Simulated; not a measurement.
**Run report: Ti$_{6}$O, geometry relaxation (part 3 of 3)**

Continued. System: Ti$_{6}$O (14 atoms in the cell). Method: DFT r2SCAN, scalar-relativistic, plane waves, PAW, no spin polarisation; cutoff 500 eV, 12×12×4 k-mesh, Gaussian smearing of 0.1 eV. The structure derives from an entry of the Crystallography Open Database.

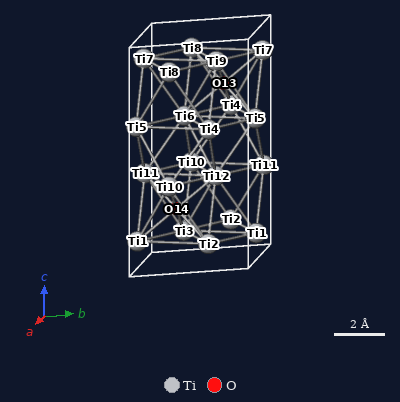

Figure 1. The geometry at step 5 of the log (ball-and-stick view of the cell of the calculation, seen slightly off an axis; atoms are numbered from 1 in the order of the input).

**Trajectory as extended XYZ (Å, eV, eV/Å), 8 frames, from step=1 to step=8**
```
14
Lattice="5.1400 0.0000 0.0000 -2.5700 4.4514 0.0000 0.0000 0.0000 9.4800" Properties=species:S:1:pos:R:3:forces:R:3 step=1 energy=-31196.74567 pressure_GPa=-2.48
Ti    0.8571    4.4512    1.1850   -0.1380   0.3262  -0.5652
Ti   -1.7134    2.9680    1.1850   -0.2135  -0.2826  -0.5652
Ti    0.8563    1.4835    1.1850    0.3515  -0.0435  -0.5652
Ti    3.4263    2.9679    5.9250    0.3515   0.0435  -0.5652
Ti    3.4271    0.0001    5.9250   -0.1380  -0.3262  -0.5652
Ti    0.8566    1.4833    5.9250   -0.2135   0.2826  -0.5652
Ti    1.7129    0.0001    8.2950    0.1380  -0.3262   0.5652
Ti    4.2834    1.4833    8.2950    0.2135   0.2826   0.5652
Ti    1.7137    2.9679    8.2950   -0.3515   0.0435   0.5652
Ti   -0.8563    1.4835    3.5550   -0.3515  -0.0435   0.5652
Ti   -0.8571    4.4512    3.5550    0.1380   0.3262   0.5652
Ti    1.7134    2.9680    3.5550    0.2135  -0.2826   0.5652
O     0.0000    2.9676    7.1100    0.0000   0.0000   0.0000
O     2.5700    1.4838    2.3700    0.0000   0.0000   0.0000
14
Lattice="5.1097 0.0000 0.0000 -2.5548 4.4251 0.0000 0.0000 0.0000 9.1878" Properties=species:S:1:pos:R:3:forces:R:3 step=2 energy=-31196.56132 pressure_GPa=5.44 accepted=F
Ti    0.8371    4.4720    1.0472    0.2800  -0.4299   0.8404
Ti   -1.7366    2.9141    1.0472    0.2323   0.4574   0.8404
Ti    0.8995    1.4641    1.0472   -0.5123  -0.0275   0.8404
Ti    3.4543    2.9610    5.6411   -0.5123   0.0275   0.8404
Ti    3.3920   -0.0469    5.6411    0.2800   0.4299   0.8404
Ti    0.8182    1.5110    5.6411    0.2323  -0.4574   0.8404
Ti    1.7177   -0.0469    8.1406   -0.2800   0.4299  -0.8404
Ti    4.2915    1.5110    8.1406   -0.2323  -0.4574  -0.8404
Ti    1.6553    2.9610    8.1406    0.5123   0.0275  -0.8404
Ti   -0.8995    1.4641    3.5467    0.5123  -0.0275  -0.8404
Ti   -0.8371    4.4720    3.5467   -0.2800  -0.4299  -0.8404
Ti    1.7366    2.9141    3.5467   -0.2323   0.4574  -0.8404
O     0.0000    2.9501    6.8909    0.0000   0.0000   0.0000
O     2.5548    1.4750    2.2970    0.0000   0.0000   0.0000
14
Lattice="5.1069 0.0000 0.0000 -2.5535 4.4227 0.0000 0.0000 0.0000 9.4652" Properties=species:S:1:pos:R:3:forces:R:3 step=3 energy=-31197.02177 pressure_GPa=-0.41
Ti    0.8470    4.4454    1.1396   -0.0006  -0.0218  -0.1709
Ti   -1.7198    2.9335    1.1396    0.0191   0.0104  -0.1709
Ti    0.8729    1.4665    1.1396   -0.0186   0.0114  -0.1709
Ti    3.4263    2.9562    5.8722   -0.0186  -0.0114  -0.1709
Ti    3.4004   -0.0227    5.8722   -0.0006   0.0218  -0.1709
Ti    0.8336    1.4892    5.8722    0.0191  -0.0104  -0.1709
Ti    1.7065   -0.0227    8.3256    0.0006   0.0218   0.1709
Ti    4.2733    1.4892    8.3256   -0.0191  -0.0104   0.1709
Ti    1.6806    2.9562    8.3256    0.0186  -0.0114   0.1709
Ti   -0.8729    1.4665    3.5930    0.0186   0.0114   0.1709
Ti   -0.8470    4.4454    3.5930    0.0006  -0.0218   0.1709
Ti    1.7198    2.9335    3.5930   -0.0191   0.0104   0.1709
O     0.0000    2.9485    7.0989    0.0000   0.0000   0.0000
O     2.5535    1.4742    2.3663    0.0000   0.0000   0.0000
14
Lattice="5.0985 0.0000 0.0000 -2.5492 4.4154 0.0000 0.0000 0.0000 9.4364" Properties=species:S:1:pos:R:3:forces:R:3 step=4 energy=-31197.03597 pressure_GPa=0.37
Ti    0.8466    4.4357    1.1227   -0.0261   0.0312   0.0117
Ti   -1.7154    2.9307    1.1227   -0.0140  -0.0382   0.0117
Ti    0.8689    1.4644    1.1227    0.0401   0.0070   0.0117
Ti    3.4181    2.9510    5.8409    0.0401  -0.0070   0.0117
Ti    3.3958   -0.0203    5.8409   -0.0261  -0.0312   0.0117
Ti    0.8338    1.4847    5.8409   -0.0140   0.0382   0.0117
Ti    1.7027   -0.0203    8.3137    0.0261  -0.0312  -0.0117
Ti    4.2647    1.4847    8.3137    0.0140   0.0382  -0.0117
Ti    1.6803    2.9510    8.3137   -0.0401  -0.0070  -0.0117
Ti   -0.8689    1.4644    3.5955   -0.0401   0.0070  -0.0117
Ti   -0.8466    4.4357    3.5955    0.0261   0.0312  -0.0117
Ti    1.7154    2.9307    3.5955    0.0140  -0.0382  -0.0117
O     0.0000    2.9436    7.0773    0.0000   0.0000   0.0000
O     2.5492    1.4718    2.3591    0.0000   0.0000   0.0000
14
Lattice="5.1023 0.0000 0.0000 -2.5511 4.4187 0.0000 0.0000 0.0000 9.4452" Properties=species:S:1:pos:R:3:forces:R:3 step=5 energy=-31197.03693 pressure_GPa=0.11
Ti    0.8455    4.4413    1.1244    0.0085  -0.0091  -0.0036
Ti   -1.7179    2.9302    1.1244    0.0037   0.0119  -0.0036
Ti    0.8724    1.4658    1.1244   -0.0121  -0.0028  -0.0036
Ti    3.4236    2.9528    5.8471   -0.0121   0.0028  -0.0036
Ti    3.3966   -0.0226    5.8471    0.0085   0.0091  -0.0036
Ti    0.8332    1.4885    5.8471    0.0037  -0.0119  -0.0036
Ti    1.7057   -0.0226    8.3208   -0.0085   0.0091   0.0036
Ti    4.2690    1.4885    8.3208   -0.0037  -0.0119   0.0036
Ti    1.6787    2.9528    8.3208    0.0121   0.0028   0.0036
Ti   -0.8724    1.4658    3.5982    0.0121  -0.0028   0.0036
Ti   -0.8455    4.4413    3.5982   -0.0085  -0.0091   0.0036
Ti    1.7179    2.9302    3.5982   -0.0037   0.0119   0.0036
O     0.0000    2.9458    7.0839    0.0000   0.0000   0.0000
O     2.5511    1.4729    2.3613    0.0000   0.0000   0.0000
14
Lattice="5.1044 0.0000 0.0000 -2.5522 4.4206 0.0000 0.0000 0.0000 9.4454" Properties=species:S:1:pos:R:3:forces:R:3 step=6 energy=-31197.03687 pressure_GPa=-0.04
Ti    0.8462    4.4428    1.1243   -0.0008   0.0034   0.0007
Ti   -1.7184    2.9320    1.1243   -0.0025  -0.0024   0.0007
Ti    0.8722    1.4664    1.1243    0.0034  -0.0010   0.0007
Ti    3.4245    2.9542    5.8470    0.0034   0.0010   0.0007
Ti    3.3984   -0.0222    5.8470   -0.0008  -0.0034   0.0007
Ti    0.8338    1.4886    5.8470   -0.0025   0.0024   0.0007
Ti    1.7061   -0.0222    8.3210    0.0008  -0.0034  -0.0007
Ti    4.2706    1.4886    8.3210    0.0025   0.0024  -0.0007
Ti    1.6800    2.9542    8.3210   -0.0034   0.0010  -0.0007
Ti   -0.8722    1.4664    3.5984   -0.0034  -0.0010  -0.0007
Ti   -0.8462    4.4428    3.5984    0.0008   0.0034  -0.0007
Ti    1.7184    2.9320    3.5984    0.0025  -0.0024  -0.0007
O     0.0000    2.9470    7.0840    0.0000   0.0000   0.0000
O     2.5522    1.4735    2.3613    0.0000   0.0000   0.0000
14
Lattice="5.1033 0.0000 0.0000 -2.5517 4.4196 0.0000 0.0000 0.0000 9.4474" Properties=species:S:1:pos:R:3:forces:R:3 step=7 energy=-31197.03693 pressure_GPa=-0.00
Ti    0.8460    4.4419    1.1245   -0.0002   0.0001  -0.0002
Ti   -1.7182    2.9313    1.1245    0.0000  -0.0003  -0.0002
Ti    0.8722    1.4660    1.1245    0.0002   0.0002  -0.0002
Ti    3.4238    2.9536    5.8482    0.0002  -0.0002  -0.0002
Ti    3.3977   -0.0223    5.8482   -0.0002  -0.0001  -0.0002
Ti    0.8335    1.4883    5.8482    0.0000   0.0003  -0.0002
Ti    1.7057   -0.0223    8.3228    0.0002  -0.0001   0.0002
Ti    4.2698    1.4883    8.3228    0.0000   0.0003   0.0002
Ti    1.6795    2.9536    8.3228   -0.0002  -0.0002   0.0002
Ti   -0.8722    1.4660    3.5991   -0.0002   0.0002   0.0002
Ti   -0.8460    4.4419    3.5991    0.0002   0.0001   0.0002
Ti    1.7182    2.9313    3.5991    0.0000  -0.0003   0.0002
O     0.0000    2.9464    7.0855    0.0000   0.0000   0.0000
O     2.5517    1.4732    2.3618    0.0000   0.0000   0.0000
14
Lattice="5.1033 0.0000 0.0000 -2.5517 4.4196 0.0000 0.0000 0.0000 9.4474" Properties=species:S:1:pos:R:3:forces:R:3 step=8 energy=-31197.03457 pressure_GPa=-0.01
Ti    0.8460    4.4419    1.1245   -0.0003   0.0001  -0.0003
Ti   -1.7182    2.9313    1.1245    0.0000  -0.0003  -0.0003
Ti    0.8722    1.4660    1.1245    0.0002   0.0002  -0.0003
Ti    3.4238    2.9536    5.8482    0.0002  -0.0002  -0.0003
Ti    3.3977   -0.0223    5.8482   -0.0003  -0.0001  -0.0003
Ti    0.8335    1.4883    5.8482    0.0000   0.0003  -0.0003
Ti    1.7057   -0.0223    8.3228    0.0003  -0.0001   0.0003
Ti    4.2698    1.4883    8.3228    0.0000   0.0003   0.0003
Ti    1.6795    2.9536    8.3228   -0.0002  -0.0002   0.0003
Ti   -0.8722    1.4660    3.5991   -0.0002   0.0002   0.0003
Ti   -0.8460    4.4419    3.5991    0.0003   0.0001   0.0003
Ti    1.7182    2.9313    3.5991    0.0000  -0.0003   0.0003
O     0.0000    2.9464    7.0855    0.0000   0.0000   0.0000
O     2.5517    1.4732    2.3618    0.0000   0.0000   0.0000
```

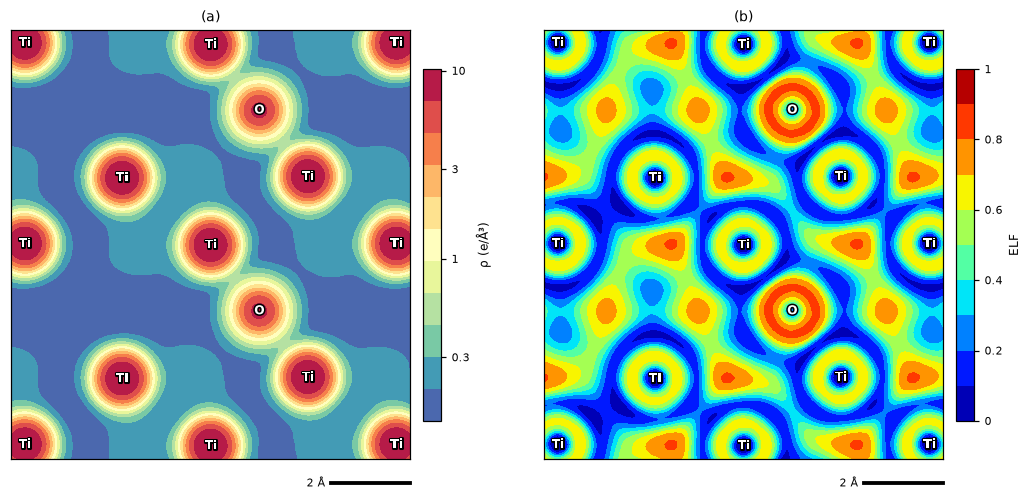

Figure 2. (a) valence electron density; (b) electron localisation function on the (11̄0) plane of the conventional cell. The section cuts through Ti and O sites. Ti–O (2.09 Å): the density is about 0.47 e/Å³ at the midpoint; the ELF is about 0.10 at the midpoint; a polar contact without a shared pair, in a metal. Ti–Ti (2.82 Å): ρ is about 0.21 e/Å³ halfway; the ELF is about 0.20 at the midpoint (no shared electron pair). Ti–Ti (2.98 Å): ρ at the midpoint is about 0.16 e/Å³; the ELF is about 0.10 at the midpoint (no localised pair between them). Ti–Ti (3.03 Å): the density is about 0.18 e/Å³ at the midpoint; the ELF is about 0.35 at the midpoint; no localised pair between them. Away from the nuclei the density in this plane falls to 0.14 e/Å³ at its lowest.  The strong features right at Ti lie inside the PAW spheres (semicore, d or f shells) and say nothing about bonding. The fields are those of the smooth PAW valence density.

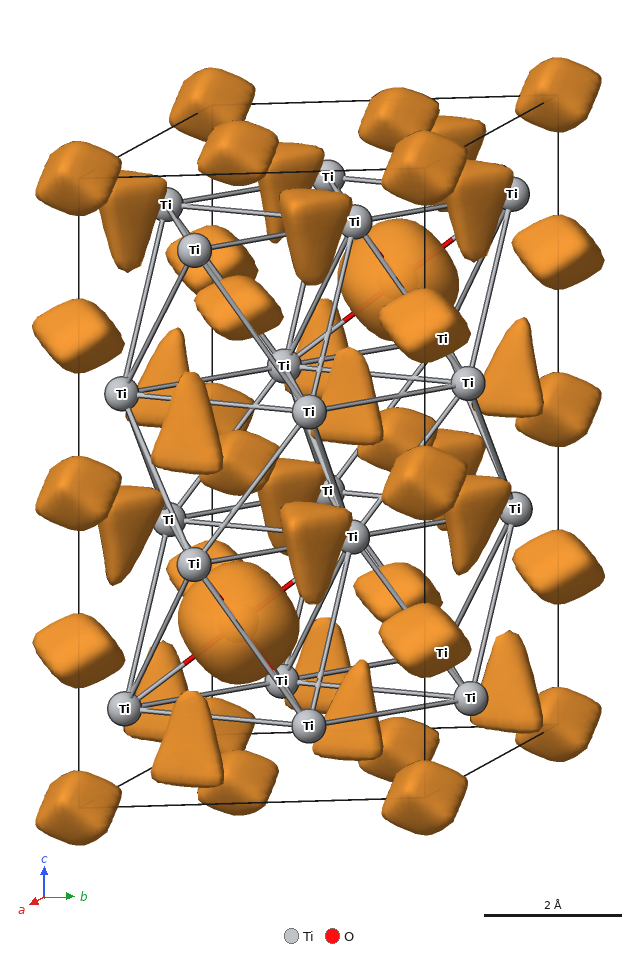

Figure 3. Isosurface of the ELF at 0.6 (orange), seen slightly off an axis. Core shells and regions of very low density are left out. Sticks mark near contacts. The outline is the cell set on symmetry axes. Along the contacts the grid gives the following. Ti–O (2.09 Å): the ELF is about 0.10 at the midpoint (a polar contact without a shared pair, in a metal). Ti–Ti (2.81 Å): the ELF is about 0.20 at the midpoint; no shared electron pair.

This output came from the following input.

**The input**
```yaml
crystal:
  lattice:
    - [5.14, 0.0, 0.0]
    - [-2.57, 4.4513705755, 0.0]
    - [0.0, 0.0, 9.48]
  atoms:
    - { symbol: Ti, position: [0.6667333333, 0.9999666667, 0.125] }
    - { symbol: Ti, position: [3.33333e-05, 0.6667666667, 0.125] }
    - { symbol: Ti, position: [0.3332333333, 0.3332666667, 0.125] }
    - { symbol: Ti, position: [0.9999666667, 0.6667333333, 0.625] }
    - { symbol: Ti, position: [0.6667666667, 3.33333e-05, 0.625] }
    - { symbol: Ti, position: [0.3332666667, 0.3332333333, 0.625] }
    - { symbol: Ti, position: [0.3332666667, 3.33333e-05, 0.875] }
    - { symbol: Ti, position: [0.9999666667, 0.3332333333, 0.875] }
    - { symbol: Ti, position: [0.6667666667, 0.6667333333, 0.875] }
    - { symbol: Ti, position: [3.33333e-05, 0.3332666667, 0.375] }
    - { symbol: Ti, position: [0.3332333333, 0.9999666667, 0.375] }
    - { symbol: Ti, position: [0.6667333333, 0.6667666667, 0.375] }
    - { symbol: O, position: [0.3333333333, 0.6666666667, 0.75] }
    - { symbol: O, position: [0.6666666667, 0.3333333333, 0.25] }
basis:
  ecutwfc: 500
kpoints:
  mp_grid: { grid: [12, 12, 4] }
hamiltonian:
  xc: r2scan
scf:
  occupations: { method: gaussian, width: 0.1 }
output:
  forces: true
  stress: true
  eigenvalues: true
  write_density: true
  write_potential: true
  elf: true
  volumetric_format: npy
relax:
  adjacent_minimum: "off"
  f_tol: 0.005
  max_steps: 80
  cell: { stress_tol: 0.05 }
```

Command:
```bash
dft run input.yaml --threads 4 --pin off --max-ram 10240MiB --backend cpu --events-out ev --progress --plain --runs-dir out
```

**Results in brief**

| quantity | value |
| --- | --- |
| outcome | converged |
| space group (tolerance 0.01 Å) | P-31c (163) |
| electrons treated | 156 |
| free energy | −31197.0346 eV |
| Fermi energy | 13.873 eV |
| gap on the k-point mesh | none (metallic) |
| pressure | −0.01 GPa |
| final volume | 213.08 Å³ |
| largest force (length of the vector) at the end | under 0.001 eV/Å |
| final cell | a = 5.103 Å, b = 5.103 Å, c = 9.447 Å, α = 90.00°, β = 90.00°, γ = 120.00° |
| hardware | 4 threads of Intel Xeon (Sapphire Rapids), 192 GiB of memory available, shared host |
| wall time | 5.8 min (CPU time 21 min) |
| peak memory | 2.3 GiB |
